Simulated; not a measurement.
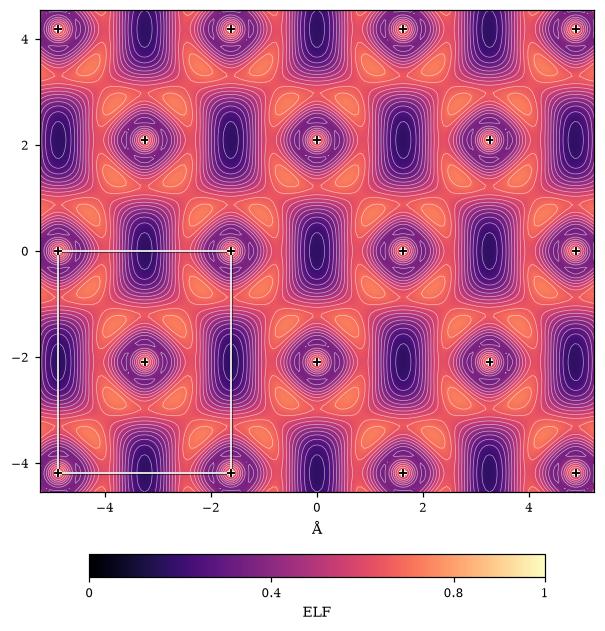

The electron localisation function on a plane through atoms (crosses mark nuclei in the plane).

Level of theory: Kohn-Sham DFT of a periodic cell, LDA, built-in PAW.

Candidates:
A. Cu, a = 2.53 Å, b = 2.53 Å, c = 4.11 Å, α = 90.00°, β = 90.00°, γ = 120.00°. Space group P6₃/mmc; a cell that goes back to a database of computed crystals (as listed there, or changed since), not necessarily the ambient phase; computed pressure about −8 GPa in this cell.
B. Pb, a = 6.04 Å, b = 3.48 Å, c = 6.41 Å, α = 90.00°, β = 109.14°, γ = 90.00°. Space group C2/m; a cell that goes back to a database of computed crystals (as listed there, or changed since), not necessarily the ambient phase; computed pressure about −2 GPa in this cell.
C. Si, a = 3.25 Å, b = 3.25 Å, c = 2.64 Å, α = 90.00°, β = 90.00°, γ = 90.00°. Space group I4/mmm; a cell that goes back to a database of computed crystals (as listed there, or changed since), not necessarily the ambient phase.

**Which system is this?**

Candidate C: Si on the (011) plane of the conventional cell, which holds Si. Si–Si (2.65 Å): the ELF peaks at about 0.75 between the atoms.

Time and hardware: 3 timed runs behind this (LDA single point) took 3.6 to 8.2 s of wall time each, on 2 threads of Intel Xeon at 2.5 GHz (Skylake/Cascade Lake). Launch command: `dft run input.yaml --threads 2 --pin off --max-ram 5632MiB --backend cpu --events-out ev --progress --plain --runs-dir out`. The hosts were shared with other jobs. The program was a development build.
